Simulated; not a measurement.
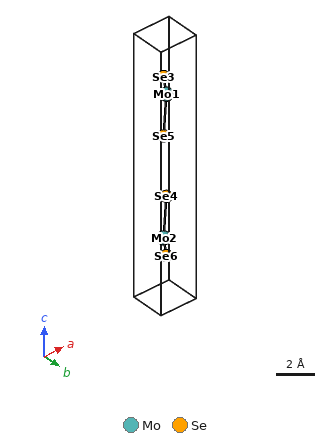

**Figure 1.** The structure as given in the input (ball-and-stick view of the cell of the calculation, seen at an oblique angle; atoms are numbered from 1 in the order of the input). Near neighbours in the crystal (not all of them lie inside the picture): Mo has 6 Se at 2.54 Å; Se has 3 Mo at 2.54 Å.

# Single-point calculation, with input and output: MoSe$_{2}$

System: MoSe$_{2}$ (6 atoms in the cell).
Method: DFT, PBE, plane waves, PAW, no spin polarisation.

The structure derives from a Materials Project entry. Some settings of this run were made unusual or wrong on purpose. Figures and captions count atoms from 1; the log counts them from 0 in places.

### The input
```yaml
crystal:
  lattice:
    - [3.3209296322, 0.0, 0.0]
    - [-1.6604648161, 2.8760094257, 0.0]
    - [0.0, 0.0, 14.8269639092]
  atoms:
    - { symbol: Mo, position: [0.6666666667, 0.3333333333, 0.75] }
    - { symbol: Mo, position: [0.3333333333, 0.6666666667, 0.25] }
    - { symbol: Se, position: [0.3333333333, 0.6666666667, 0.8625458242] }
    - { symbol: Se, position: [0.6666666667, 0.3333333333, 0.3625458242] }
    - { symbol: Se, position: [0.3333333333, 0.6666666667, 0.6374541758] }
    - { symbol: Se, position: [0.6666666667, 0.3333333333, 0.1374541758] }
basis:
  ecutwfc: 420
kpoints:
  mp_grid: { grid: [12, 11, 3] }
hamiltonian:
  xc: pbe
scf:
  occupations: { method: gaussian, width: 0.02 }
  max_iter: 100
output:
  forces: true
  eigenvalues: true
  stress: true
```

Command:
```bash
dft run input.yaml --threads 1 --pin off --max-ram 2560MiB --backend cpu --events-out ev --progress --plain --runs-dir out
```

### The program's output
```
Warning: crystal.symmetry: narrowed to the stabiliser of the k-point mesh — unitary ops 24 → 4; excluded 20 operations that carry a point of the 12×11×3 mesh (shift [0, 0, 0]) off the mesh (the run samples exactly the mesh kpoints.mp_grid names, as under crystal.symmetry.detect: false, and its converged state has the mesh's symmetry, not the crystal's; ε∞, the Born charges and the force constants of a linear response (`dielectric:` by the response, `phonons.method: dfpt`) are averaged over those of the crystal's operations that the state keeps within a tolerance, where `mesh_tensors`, `unaveraged_element` or `gamma_mean_max_change_ev_ang2` stands beside them; a row that `dielectric.field_direction` solves alone is averaged likewise, with nothing beside; a Γ-centred mesh of equal divisions is mapped onto itself by every operation and keeps the whole group, as does a half-shifted one under kpoints.further_shifts: images)
Engine: dft, x86_64-unknown-linux-gnu
Pseudopotentials: kind: paw
Pseudopotential: Mo, paw, valence charge 14, recommended cutoff 420 eV (normal), Mo.paw
Pseudopotential: Se, paw, valence charge 16, recommended cutoff 420 eV (normal), Se.paw
Functional definition: PBE
  parameter kappa = 0.804
  parameter beta = 0.06672455060314922
  exchange = pbe_x(kappa = kappa, mu = beta*pi^2/3)
  correlation = pbe_c(beta = beta)
Crystal: 6 atoms, lattice volume = 141.613 Å³
Basis set: ecut = 420 eV, 2821 PW (Γ), exchange–correlation on 48×48×200 points (8 copies of the dense FFT grid, shifted against one another)
Bands: 56, of which v1, the nominal top of the filled ones, is band 46 counted from 1 (45 counted from 0)
Symmetry: 4 space group operations
k-points: 134 of 396
Non-local potential: Mo, projectors of the file, l = 0: 3, l = 1: 2, l = 2: 2, l = 3: 1
Non-local potential: Se, projectors of the file, l = 0: 2, l = 1: 2, l = 2: 3, l = 3: 1
PAW form: soft (Blöchl's): semilocal exchange-correlation on the pseudo side does not see the compensation charge
PAW one-centre angular grid: Mo, 590 points (default); XC on 64 Gauss nodes
PAW one-centre angular grid: Se, 590 points (default); XC on 64 Gauss nodes
Initial density: superposition of atomic densities (neutral atoms: chi_scale 0, normalization atom), corrected by the library's trained network
Initial wavefunctions: pseudopotential atomic-orbital guess
Functional: x = pbe(κ = 0.804, μ = 0.2195149727645171), c = pbe(β = 0.06672455060314922)
SCF iter   1: F=—  HF=-31792.452795 eV  |F-HF|=—  |Δ(HF+E_count)|=         —  Δρ=4.53e-3  dr2=1.33e-2  ethr=1.77e-3  ⟨swp⟩=6.8  Hψ=27363  notcnv=0  defer=6
preconditioner: auto → Resta (q_TF=auto, 2.539 Å⁻¹)  ε∞=6.0  [insulator: Δε(μ)=1.384 eV  Ē_g=8.392 eV  σ=0.020 eV  W_gap=1.00  n_scr=52 (ndim 8)  ℏωp=18.7 eV  f_vac=0.189  D(μ)=0.00/eV (n_scr^D=0)  ε∞_Penn≈6.0]
SCF iter   2: F=—  HF=-31792.461184 eV  |F-HF|=—  |Δ(HF+E_count)|=   8.39e-3  Δρ=2.64e-3  dr2=4.22e-3  ethr=1.45e-5  ⟨swp⟩=2.0  Hψ=12222  notcnv=0  defer=268
SCF iter   3: F=—  HF=-31792.465465 eV  |F-HF|=—  |Δ(HF+E_count)|=   4.28e-3  Δρ=1.02e-3  dr2=4.08e-3  ethr=4.59e-6  ⟨swp⟩=2.0  Hψ=11481  notcnv=0
automatic band count: iteration 3 solves 54 bands in place of 56: the levels show a gap, and the empty bands left out lie too high to hold charge; the band table lists the bands solved (type scf.n_extra_bands for more)
SCF iter   4: F=—  HF=-31792.465043 eV  |F-HF|=—  |Δ(HF+E_count)|=   4.23e-4  Δρ=2.16e-4  dr2=9.61e-5  ethr=4.43e-6  ⟨swp⟩=2.0  Hψ=8013  notcnv=0
SCF iter   5: F=—  HF=-31792.465097 eV  |F-HF|=—  |Δ(HF+E_count)|=   5.42e-5  Δρ=6.90e-5  dr2=2.26e-5  ethr=1.04e-7  ⟨swp⟩=2.0  Hψ=9507  notcnv=0
SCF iter   6: F=—  HF=-31792.465102 eV  |F-HF|=—  |Δ(HF+E_count)|=   5.47e-6  Δρ=3.18e-5  dr2=2.98e-6  ethr=2.46e-8  ⟨swp⟩=2.0  Hψ=12761  notcnv=0
SCF iter   7: F=—  HF=-31792.465105 eV  |F-HF|=—  |Δ(HF+E_count)|=   3.00e-6  Δρ=1.20e-5  dr2=2.43e-7  ethr=3.23e-9  ⟨swp⟩=2.0  Hψ=9651  notcnv=0
SCF iter   8: F=-31792.465106 eV  HF=-31792.465106 eV  |F-HF|=7.26e-8  |Δ(HF+E_count)|=   4.44e-7  Δρ=3.64e-6  dr2=1.90e-8  ethr=1.09e-10  ⟨swp⟩=5.9  Hψ=29793  notcnv=0
SCF 1 converged in 8 iterations: F = -31792.465106 eV  dr2 = 1.90e-8
  greatest PAW one-centre occupation: 1.000 electrons in one spin orbital (limit 2), on the Se atom at site 4 (counted from 0), in its partial waves of l = 2
```

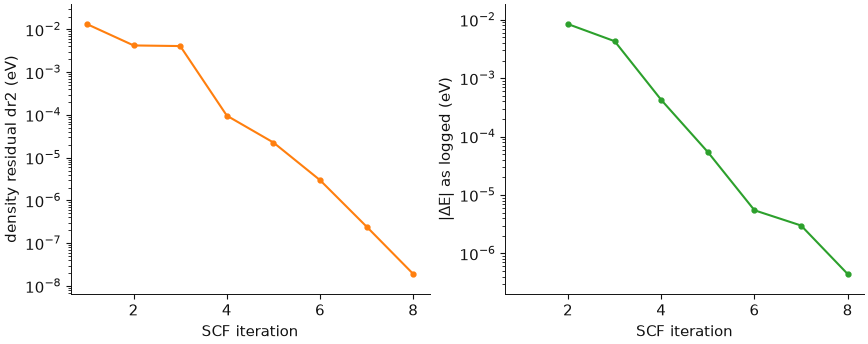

**Figure 2.** Convergence of the self-consistent field: density residual dr2 and size of the energy change against the SCF iteration. The residual falls at every step.

```
SCF converged after 8 iterations
Free energy (F): -31792.465106 eV
Harris-Foulkes:  -31792.465106 eV  (|F-HF|=7.26e-8)
Internal energy: -31792.465106 eV  (E = F + TS)
E sigma→0 (E₀):  -31792.465106 eV
Fermi energy:    10.248034 eV
--- Per-component energies (eV) ---
  E_band       = -1856.569078
  E_kinetic    = 1356.085203
  E_local      = -14949.025422  (includes V_loc(G=0)·N_el)
  E_nonlocal   = -2095.866503
  E_hartree    = 7048.477241
  E_xc         = -784.394783
  E_vxc        = -851.536027  (∫ρ·V_xc dr)
  E_paw        = -14048.362807  (= ΣΔE_a)
  E_vpaw       = 586.822604  (= ΣTr[D̂ρ^β])
  E_aug_tail   = -0.002263  (compensation charges beyond the density's cutoff)
  E_ewald      = -8319.375773
  E_smearing   = -0.000000  (= −TS)
  E_closure    = -0.000000  (closes the sum)
  Σ components = -31792.465106   (vs F -31792.465106, Δ=0.00e0)
--- Forces (eV/Å), atoms counted from 1 ---
  atom   1  Mo     0.00000539     0.00000505     0.00000000
  atom   2  Mo    -0.00000539    -0.00000505     0.00000000
  atom   3  Se    -0.00000260    -0.00000254    -0.00121574
  atom   4  Se     0.00000260     0.00000254    -0.00121574
  atom   5  Se    -0.00000260    -0.00000254     0.00121574
  atom   6  Se     0.00000260     0.00000254     0.00121574
  max |Σ_I F_I| component: 1.69e-21 eV/Å
--- Stress (GPa, compression-positive) ---
       -0.004246      -0.000012       0.000000
       -0.000012      -0.004481       0.000000
        0.000000       0.000000       0.038251
  P = ⅓ Tr σ = 0.0098 GPa (0.098 kbar)
--- Band table (eV; the first three rows and the last of 134) ---
  k-point 0: bands = ["-51.3101", "-51.3101", "-37.8411", "-37.8411", "-37.8411", "-37.8411", "-37.8407", "-37.8407", "-37.8407", "-37.8407", "-37.8006", "-37.8006", "-37.8006", "-37.8006", "-37.7997", "-37.7997", "-37.7997", "-37.7997", "-37.7850", "-37.7850", "-37.7829", "-37.7829", "-25.4489", "-25.4489", "-25.2866", "-25.2866", "-25.2866", "-25.2865", "-4.6497", "-4.6064", "-3.6676", "-3.5989", "4.0015", "4.3222", "7.2468", "7.4007", "7.4007", "7.4025", "7.4025", "8.2358", "8.3723", "8.3723", "8.3777", "8.3777", "9.0454", "9.5554", "12.3478", "12.3478", "12.3577", "12.3577", "12.5729", "12.5729", "12.6010", "12.6010"]
  k-point 1: bands = ["-51.3101", "-51.3101", "-37.8411", "-37.8411", "-37.8411", "-37.8411", "-37.8407", "-37.8407", "-37.8407", "-37.8407", "-37.8006", "-37.8006", "-37.8006", "-37.8006", "-37.7997", "-37.7997", "-37.7997", "-37.7997", "-37.7850", "-37.7850", "-37.7829", "-37.7829", "-25.4489", "-25.4489", "-25.2866", "-25.2866", "-25.2866", "-25.2865", "-4.6393", "-4.6177", "-3.6499", "-3.6156", "4.0736", "4.2327", "7.4012", "7.4012", "7.4021", "7.4021", "7.4534", "7.9192", "8.3736", "8.3736", "8.3763", "8.3763", "9.2495", "9.4770", "12.3500", "12.3500", "12.3549", "12.3549", "12.5802", "12.5802", "12.5942", "12.5942"]
  k-point 2: bands = ["-51.3085", "-51.3085", "-37.8410", "-37.8410", "-37.8408", "-37.8408", "-37.8407", "-37.8407", "-37.8404", "-37.8404", "-37.8007", "-37.8007", "-37.8007", "-37.8007", "-37.7999", "-37.7999", "-37.7997", "-37.7997", "-37.7848", "-37.7848", "-37.7827", "-37.7827", "-25.4447", "-25.4447", "-25.3059", "-25.3059", "-25.2910", "-25.2909", "-4.5403", "-4.4974", "-3.6066", "-3.5401", "4.1374", "4.4571", "7.0377", "7.1138", "7.1177", "7.5103", "7.5132", "7.6423", "8.1918", "8.1984", "8.4291", "8.7581", "9.0435", "9.4623", "12.0352", "12.0627", "12.0846", "12.2210", "12.4036", "12.4384", "12.5099", "12.5295"]
  k-point 133: bands = ["-51.2893", "-51.2893", "-37.8411", "-37.8411", "-37.8403", "-37.8403", "-37.8371", "-37.8371", "-37.8370", "-37.8370", "-37.8017", "-37.8017", "-37.8013", "-37.8013", "-37.8008", "-37.8008", "-37.8001", "-37.8001", "-37.7831", "-37.7831", "-37.7809", "-37.7809", "-25.5227", "-25.5227", "-25.3960", "-25.3960", "-25.3444", "-25.3444", "-2.9158", "-2.9076", "-2.7201", "-2.7118", "3.9673", "3.9960", "4.8289", "4.8467", "5.7090", "5.7878", "6.7618", "6.7633", "7.6482", "7.6787", "8.5127", "8.5253", "9.0262", "9.0396", "11.4005", "11.4060", "11.7772", "11.8378", "12.9201", "13.1636", "13.3854", "13.4423"]
```

### What the run reported

| quantity | value |
| --- | --- |
| outcome | converged |
| space group (tolerance 0.01 Å) | P6₃/mmc (194) |
| electrons treated | 92 |
| free energy | −31792.4651 eV |
| Fermi energy | 10.248 eV |
| gap on the k-point mesh | 1.39 eV |
| pressure | 0.01 GPa |
| largest force (length of the vector) | 0.001 eV/Å |
| hardware | 1 thread of Intel Xeon (Granite Rapids), 128 GiB of memory available, shared host |
| wall time | 29 s |
| peak memory | 0.91 GiB |

### Notes

This input holds a deliberate fault: a mesh that breaks the symmetry (`kpoints.mp_grid.grid`). It hardly changed the energy here: the run converged to that of the sound run within 1 meV per atom. Warnings of the run: the k-point mesh lowers the symmetry that the run can use.
